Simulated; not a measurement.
# Single-point calculation, with input and output: AlGaN₂

- system: AlGaN₂ (4 atoms in the cell)
- method: DFT, LDA, plane waves, PAW, spin-polarised

The structure derives from a Materials Project entry. Some settings of this run were made unusual or wrong on purpose. Figures and captions count atoms from 1; the log counts them from 0 in places.

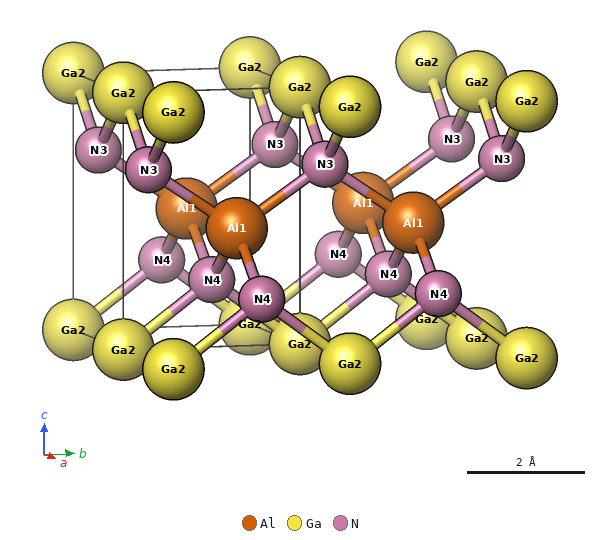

The input geometry (ball-and-stick view of the cell of the calculation, repeated 2 × 2 × 1, seen slightly off an axis; atoms are numbered from 1 in the order of the input). An atom can appear more than once, as a periodic image. Near neighbours in the periodic cell (some may lie outside the picture): Al has 4 N at 1.89 Å; Ga has 4 N at 1.95 Å; N has 2 Al at 1.89 Å and 2 Ga at 1.95 Å.

The input:
```yaml
crystal:
  lattice:
    - [3.1408770487, 0.0, 0.0]
    - [0.0, 3.1408770487, 0.0]
    - [0.0, 0.0, 4.42383794]
  atoms:
    - { symbol: Al, position: [0.5, 0.5, 0.5] }
    - { symbol: Ga, position: [0.0, 0.0, 0.0] }
    - { symbol: "N", position: [0.5, 0.0, 0.73826481] }
    - { symbol: "N", position: [0.0, 0.5, 0.26173519] }
basis:
  ecutwfc: 420
kpoints:
  mp_grid: { grid: [8, 8, 6] }
hamiltonian:
  xc: lda
scf:
  occupations: { method: gaussian, width: 0.05 }
  max_iter: 80
output:
  forces: true
  eigenvalues: true
  stress: true
magnetization:
  spin_polarized: true
  initial_magnetization: 40
```

Run on 2 threads of Arm Neoverse V2, 24 GiB of memory available, shared host.

Launch command:
```bash
dft run input.yaml --threads 2 --pin off --max-ram 5120MiB --backend cpu --events-out ev --progress --plain --runs-dir out
```

Log:
```
Engine: dft, aarch64-unknown-linux-gnu
Pseudopotentials: kind: paw
Pseudopotential: Al, paw, valence charge 3, recommended cutoff 420 eV (normal), Al.paw
Pseudopotential: Ga, paw, valence charge 13, recommended cutoff 420 eV (normal), Ga.paw
Pseudopotential: N, paw, valence charge 5, recommended cutoff 420 eV (normal), N.paw
Functional definition: SPW92
  exchange = slater_x
  correlation = pw_c
Crystal: 4 atoms, lattice volume = 43.642 Å³
Basis set: ecut = 420 eV, 855 PW (Γ)
Bands: 40, of which v1, the nominal top of the filled ones, is band 13 counted from 1 (12 counted from 0)
Symmetry: 8 space group operations
Space group: P-4m2 (ITA 115), of the structure as read, at distance tolerance 3.5e-5 Å
Magnetic group: BNS 115.283 (UNI 943), of the structure as read, at distance tolerance 3.5e-5 Å
k-points: 60 of 384 (time reversal used)
Non-local potential: Al, projectors of the file, l = 0: 2, l = 1: 2, l = 2: 1
Non-local potential: Ga, projectors of the file, l = 0: 2, l = 1: 2, l = 2: 3, l = 3: 1
Non-local potential: N, projectors of the file, l = 0: 2, l = 1: 2, l = 2: 1
PAW form: soft (Blöchl's): semilocal exchange-correlation on the pseudo side does not see the compensation charge
PAW frozen core: Al, regenerated for the run's functional, and the local potential with it (the file was generated under x = pbe(κ = 0.804, μ = 0.2195149727645171), c = pbe(β = 0.06672455060314922))
PAW frozen core: Ga, regenerated for the run's functional, and the local potential with it (the file was generated under x = pbe(κ = 0.804, μ = 0.2195149727645171), c = pbe(β = 0.06672455060314922))
PAW frozen core: N, regenerated for the run's functional, and the local potential with it (the file was generated under x = pbe(κ = 0.804, μ = 0.2195149727645171), c = pbe(β = 0.06672455060314922))
PAW one-centre angular grid: Al, 110 points (default); XC on 64 Gauss nodes
PAW one-centre angular grid: Ga, 590 points (default); XC on 64 Gauss nodes
PAW one-centre angular grid: N, 110 points (default); XC on 64 Gauss nodes
Initial density: superposition of atomic densities (chi_scale 0.1, normalization cell, long waves kept (reshape's long-wave potential 0.05 eV rms))
Starting moments: Σ|m| = 40 μB on 4 of 4 sites
Initial wavefunctions: pseudopotential atomic-orbital guess
Functional: x = slater, c = lda
SCF iter   1: F=—  HF=-4928.339997 eV  |F-HF|=—  |Δ(HF+E_count)|=         —  Δρ=7.82e-1 (↑7.36e-1 ↓7.82e-1)  dr2=2.00e0  dr2_m=2.30e2  M=1.468 μB ∫|m|=2.043 μB  β_m=0.30  ethr=3.10e-3  ⟨swp⟩=6.8  Hψ=24600  notcnv=0  defer=180
preconditioner: auto → Kerker (q_TF=auto, 2.503 Å⁻¹)  [metal: Δε(μ)=0.007 eV  Ē_g=29.997 eV  σ=0.050 eV  W_gap=0.07  n_scr=14 (ndim 8)  ℏωp=28.7 eV  f_vac=0.000  D(μ)=2.96/eV (n_scr^D=36)]
spin=Collinear: Kerker preconditioning applied to the charge; magnetization (m = ρ↑ − ρ↓) channel mixes plain (no charge-response kernel on spin).
SCF iter   2: F=—  HF=-4951.502483 eV  |F-HF|=—  |Δ(HF+E_count)|=    2.32e1  Δρ=5.68e-1 (↑5.25e-1 ↓5.68e-1)  dr2=2.58e0  dr2_m=1.19e2  M=0.099 μB ∫|m|=1.345 μB  β_m=0.30  ethr=3.10e-3  ⟨swp⟩=2.0  Hψ=7508  notcnv=0  defer=1475
SCF iter   3: F=—  HF=-4962.472000 eV  |F-HF|=—  |Δ(HF+E_count)|=    1.10e1  Δρ=4.05e-1 (↑3.66e-1 ↓4.05e-1)  dr2=2.29e0  dr2_m=5.91e1  M=0.000 μB ∫|m|=0.986 μB  β_m=0.30  ethr=3.10e-3  ⟨swp⟩=2.0  Hψ=5088  notcnv=0  defer=1475
SCF iter   4: F=—  HF=-4967.782684 eV  |F-HF|=—  |Δ(HF+E_count)|=    5.31e0  Δρ=2.92e-1 (↑2.92e-1 ↓2.56e-1)  dr2=2.48e0  dr2_m=2.95e1  M=0.001 μB ∫|m|=0.747 μB  β_m=0.30  ethr=3.10e-3  ⟨swp⟩=3.0  Hψ=8108  notcnv=0  defer=1478
SCF iter   5: F=—  HF=-4969.485950 eV  |F-HF|=—  |Δ(HF+E_count)|=    1.70e0  Δρ=1.92e-1 (↑1.92e-1 ↓1.91e-1)  dr2=1.05e-1  dr2_m=1.46e1  M=0.000 μB ∫|m|=0.590 μB  β_m=0.30  ethr=3.10e-3  ⟨swp⟩=2.5  Hψ=8262  notcnv=0  defer=1490
SCF iter   6: F=—  HF=-4970.657595 eV  |F-HF|=—  |Δ(HF+E_count)|=    1.17e0  Δρ=1.38e-1 (↑1.38e-1 ↓1.33e-1)  dr2=1.39e-2  dr2_m=7.32e0  M=0.000 μB ∫|m|=0.461 μB  β_m=0.30  ethr=4.03e-4  ⟨swp⟩=3.0  Hψ=6578  notcnv=0  defer=1490
SCF iter   7: F=—  HF=-4971.252030 eV  |F-HF|=—  |Δ(HF+E_count)|=   5.94e-1  Δρ=9.67e-2 (↑9.53e-2 ↓9.67e-2)  dr2=1.30e-2  dr2_m=3.68e0  M=0.000 μB ∫|m|=0.358 μB  β_m=0.30  ethr=5.35e-5  ⟨swp⟩=2.2  Hψ=5948  notcnv=0  defer=1490
SCF iter   8: F=—  HF=-4971.551560 eV  |F-HF|=—  |Δ(HF+E_count)|=   3.00e-1  Δρ=6.88e-2 (↑6.88e-2 ↓6.77e-2)  dr2=3.00e-3  dr2_m=1.86e0  M=0.000 μB ∫|m|=0.279 μB  β_m=0.30  ethr=5.01e-5  ⟨swp⟩=2.1  Hψ=5626  notcnv=0  defer=1490
SCF iter   9: F=—  HF=-4971.704534 eV  |F-HF|=—  |Δ(HF+E_count)|=   1.53e-1  Δρ=4.87e-2 (↑4.86e-2 ↓4.87e-2)  dr2=3.65e-5  dr2_m=9.45e-1  M=0.000 μB ∫|m|=0.218 μB  β_m=0.30  ethr=1.16e-5  ⟨swp⟩=2.1  Hψ=5410  notcnv=0  defer=1490
Mixer restart at iter 9: flushing history
spin-set hold released at iteration 9 (site moments contracting): the magnetisation degrees of freedom join the quasi-Newton model from the next iteration; the mixer history was flushed
SCF iter  10: F=—  HF=-4971.784054 eV  |F-HF|=—  |Δ(HF+E_count)|=   7.95e-2  Δρ=3.48e-2 (↑3.46e-2 ↓3.48e-2)  dr2=2.31e-5  dr2_m=4.82e-1  M=0.000 μB ∫|m|=0.170 μB  β_m=0.65  ethr=1.40e-7  ⟨swp⟩=2.1  Hψ=6384  notcnv=0  defer=1490
SCF iter  11: F=—  HF=-4971.872025 eV  |F-HF|=—  |Δ(HF+E_count)|=   8.80e-2  Δρ=1.65e-3 (↑1.65e-3 ↓1.48e-3)  dr2=1.35e-5  dr2_m=9.82e-4  M=0.000 μB ∫|m|=0.027 μB  β_m=0.82  ethr=8.89e-8  ⟨swp⟩=3.0  Hψ=8307  notcnv=0  defer=1490
SCF iter  12: F=—  HF=-4971.872742 eV  |F-HF|=—  |Δ(HF+E_count)|=   7.17e-4  Δρ=6.50e-4 (↑5.60e-4 ↓6.50e-4)  dr2=4.09e-6  dr2_m=1.46e-4  M=0.000 μB ∫|m|=0.010 μB  β_m=0.91  ethr=5.20e-8  ⟨swp⟩=2.0  Hψ=5601  notcnv=0  defer=1490
SCF iter  13: F=—  HF=-4971.872870 eV  |F-HF|=—  |Δ(HF+E_count)|=   1.28e-4  Δρ=1.25e-4 (↑1.25e-4 ↓8.83e-5)  dr2=1.46e-5  dr2_m=2.53e-7  M=0.000 μB ∫|m|=0.000 μB  β_m=0.71  ethr=1.57e-8  ⟨swp⟩=2.4  Hψ=5039  notcnv=0  defer=1490
SCF iter  14: F=—  HF=-4971.872856 eV  |F-HF|=—  |Δ(HF+E_count)|=   1.36e-5  Δρ=1.48e-5 (↑1.48e-5 ↓1.24e-5)  dr2=8.47e-8  dr2_m=3.04e-8  M=0.000 μB ∫|m|=0.000 μB  β_m=0.74  ethr=3.85e-10  ⟨swp⟩=9.3  Hψ=28337  notcnv=0
SCF iter  15: F=—  HF=-4971.872856 eV  |F-HF|=—  |Δ(HF+E_count)|=   8.61e-8  Δρ=4.91e-6 (↑2.77e-6 ↓4.91e-6)  dr2=2.20e-8  dr2_m=1.29e-9  M=0.000 μB ∫|m|=0.000 μB  β_m=0.74  ethr=3.26e-10  ⟨swp⟩=4.6  Hψ=15348  notcnv=0
SCF iter  16: F=-4971.872856 eV  HF=-4971.872856 eV  |F-HF|=6.38e-10  |Δ(HF+E_count)|=   8.55e-9  Δρ=7.46e-7 (↑6.87e-7 ↓7.46e-7)  dr2=1.66e-9  dr2_m=5.02e-12  M=0.000 μB ∫|m|=0.000 μB  ethr=8.48e-11  ⟨swp⟩=3.0  Hψ=8373  notcnv=0
SCF 1 converged in 16 iterations: F = -4971.872856 eV  dr2 = 1.66e-9
  greatest PAW one-centre occupation: 0.996 electrons in one spin orbital (limit 2), on the Ga atom at site 1 (counted from 0), in its partial waves of l = 2
```

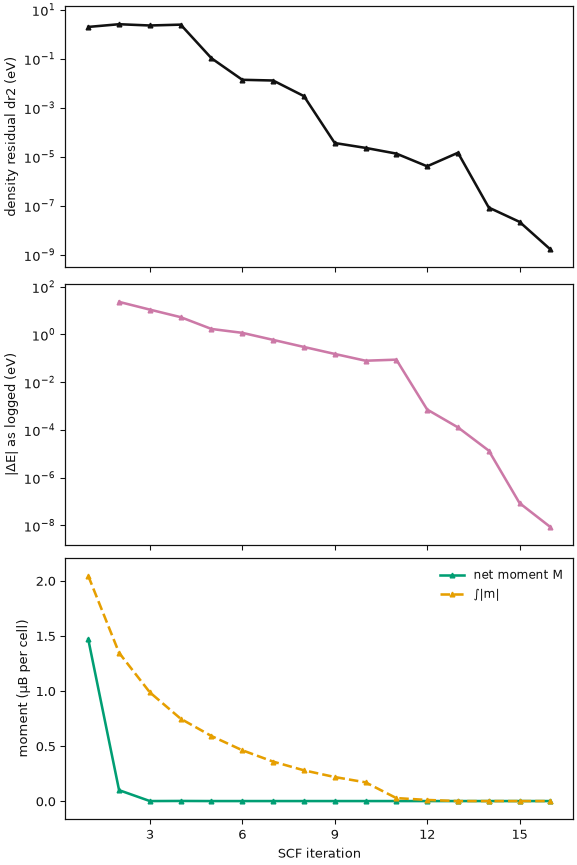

Convergence of the self-consistent field: density residual dr2, size of the energy change and magnetic moment against the SCF iteration. The residual comes down, with one marked jump up, by a factor of about 4, at step 13. The net moment goes from 1.5 to 0.0 μB per cell, and ∫|m| falls to zero.

```
WARN: the starting moments were not kept: the SCF closed with an absolute magnetisation of 8.2e-7 μB, where they sum to 40 μB in size (4 sites). That is at most 0.1 of that sum. Measured as dr2_m measures the in/out step, that magnetisation stands 1.1e-13 eV from none, at or under the dr2_threshold of 1.0e-7 eV: it is no larger than a step whose dr2_m would equal this threshold. The system may hold no moment; this SCF shows only that its start led to no more than that. To try another start: raise the starting moments (crystal.atoms[].spin, magnetization.per_species, magnetization.initial_magnetization, or on a non-collinear deck that types none of these the spinor_matrix: blocks that start its atoms; where the total moment is fixed, keep their sum and leave initial_magnetization as it is; typed ones take the place of any that the run laid by itself, positive ones on a crystal's lanthanoids without a Hubbard term where scf.initial_density.shell_occupations: [] is typed) or, if the notice of its spin-set hold's release reads "site moments contracting" or "site moments show no strong build", lengthen the hold (scf.mixing.spin_hold: { on: { confirm: 4 } }). Each may lead to a state that holds a moment. A second SCF, from the converged charge density, with the starting moments and any scf.initial_density.shell_occupations laid on it anew, would have followed, and was not run: the deck does not ask for one (magnetization.retry_lost_moments is false, the default). To let it run, set magnetization.retry_lost_moments: true and run the deck again, where that key's refused combinations let it; where memory then withholds it, that run's warning says so.
SCF converged after 16 iterations
Magnetization: 0.0000 μB (13.0000 up, 13.0000 down)
Absolute magnetization: 0.0000 μB (∫|ρ↑−ρ↓|, with the PAW one-centre terms)
Spin contamination: 0.0000 ħ² per cell (⟨S²⟩ above its minimum at these occupations)
Per-site moments (μB) at R_I (Å): [(-2.3904170532479683e-8, 0.7801909260922902), (5.7753239339815776e-8, 0.8048454832623776), (1.1676202671168416e-8, 0.7801909260922902), (1.1676202601498438e-8, 0.7801909260922902)]
Free energy (F): -4971.872856 eV
Harris-Foulkes:  -4971.872856 eV  (|F-HF|=6.38e-10)
Internal energy: -4971.872856 eV  (E = F + TS)
E sigma→0 (E₀):  -4971.872856 eV
Fermi energy:    9.509862 eV
--- Per-component energies (eV) ---
  E_band       = -7.598195
  E_kinetic    = 405.313869
  E_local      = -2469.823394  (includes V_loc(G=0)·N_el)
  E_nonlocal   = 535.030945
  E_hartree    = 1114.501648
  E_xc         = -228.216733
  E_vxc        = -241.515879  (∫ρ·V_xc dr)
  E_paw        = -2597.013858  (= ΣΔE_a)
  E_vpaw       = -465.606185  (= ΣTr[D̂ρ^β])
  E_aug_tail   = 0.000103  (compensation charges beyond the density's cutoff)
  E_ewald      = -1733.609721
  E_core_change = 1.944285  (= ΣΔE_core)
  E_smearing   = -0.000000  (= −TS)
  E_closure    = -0.000000  (closes the sum)
  Σ components = -4971.872856   (vs F -4971.872856, Δ=0.00e0)
--- Forces (eV/Å), atoms counted from 1 ---
  atom   1  Al    -0.00000000     0.00000000     0.00000000
  atom   2  Ga    -0.00000000     0.00000000     0.00000000
  atom   3  N      0.00000000     0.00000000     0.19680928
  atom   4  N      0.00000000     0.00000000    -0.19680928
  max |Σ_I F_I| component: 2.78e-17 eV/Å
--- Stress (GPa, compression-positive) ---
       -4.902714       0.000000      -0.000000
        0.000000      -4.902714       0.000000
       -0.000000       0.000000      -5.106676
  P = ⅓ Tr σ = -4.9707 GPa (-49.707 kbar)
--- Band table (eV; the first three rows and the last of 120) ---
  k-point 0 ↑: bands = ["-7.2754", "-5.9809", "-5.0504", "-5.0504", "-5.0066", "-4.8523", "-3.5183", "2.4906", "5.7419", "5.7419", "7.8411", "8.0813", "8.0813", "10.9378", "11.5973", "15.5327", "19.1590", "19.1590", "19.2767", "20.6281", "22.7609", "22.7609", "25.8790", "26.6951", "26.7915", "26.7915", "26.9182", "27.3016", "30.5833", "32.1509", "33.8774", "34.1609", "34.1609", "34.2760", "38.6272", "38.6272", "40.5908", "41.0613", "41.7231", "42.1193"]
  k-point 1 ↑: bands = ["-7.1569", "-5.9976", "-5.0522", "-5.0522", "-5.0031", "-4.8522", "-3.7958", "2.8353", "5.8643", "5.8643", "7.2752", "7.8993", "7.8993", "11.4579", "12.0369", "15.6776", "18.6739", "19.3516", "19.3516", "20.3462", "22.4989", "22.4989", "23.7756", "25.9818", "27.2318", "27.2318", "28.0305", "29.1586", "30.8137", "32.1279", "33.4785", "34.5208", "34.5208", "36.4873", "37.0443", "37.0443", "38.3768", "40.8759", "41.1892", "41.1892"]
  k-point 2 ↑: bands = ["-6.8462", "-6.0694", "-5.0557", "-5.0557", "-4.9890", "-4.8521", "-4.3516", "3.6282", "6.2003", "6.2003", "6.2366", "7.4489", "7.4489", "12.5040", "12.9604", "15.9679", "17.5471", "19.6398", "19.8349", "19.8349", "21.2413", "21.8839", "21.8839", "26.2229", "28.4959", "28.4959", "29.5920", "30.5974", "30.7770", "31.2848", "33.5146", "33.5146", "35.5336", "36.4403", "36.4948", "36.4948", "38.8391", "39.2368", "40.0108", "40.0108"]
  k-point 59 ↓: bands = ["-5.9725", "-5.9725", "-5.0523", "-4.8918", "-4.8732", "-3.2613", "-3.2613", "2.8201", "3.6835", "4.0796", "4.8214", "4.8371", "4.8371", "14.1931", "14.1931", "16.7290", "18.7823", "19.0327", "19.0327", "19.4884", "19.6170", "23.2926", "24.8332", "25.4429", "28.4949", "31.6951", "31.6951", "33.1305", "33.1305", "34.8494", "36.1705", "36.1705", "36.5025", "38.4567", "38.4567", "38.7559", "38.7559", "38.9592", "41.6103", "42.0540"]
```

What the run reported:

| quantity | value |
| --- | --- |
| outcome | converged |
| space group (tolerance 0.01 Å) | P-4m2 (115) |
| electrons treated | 26 |
| free energy | −4971.8729 eV |
| Fermi energy | 9.510 eV |
| gap on the k-point mesh | 2.86 eV |
| net moment of the cell | 0.00 μB |
| integrated absolute moment | 0.00 μB |
| pressure | −4.97 GPa |
| largest force (length of the vector) | 0.197 eV/Å |
| wall time | 14 s (CPU time 26 s) |
| peak memory | 0.44 GiB |

Notes:

This input holds a deliberate fault: a spin that needn't suit the system (`magnetization`). It hardly changed the energy here: the run converged to that of the sound run within 1 meV per atom. Warnings of the run: starting moments were lost or changed.
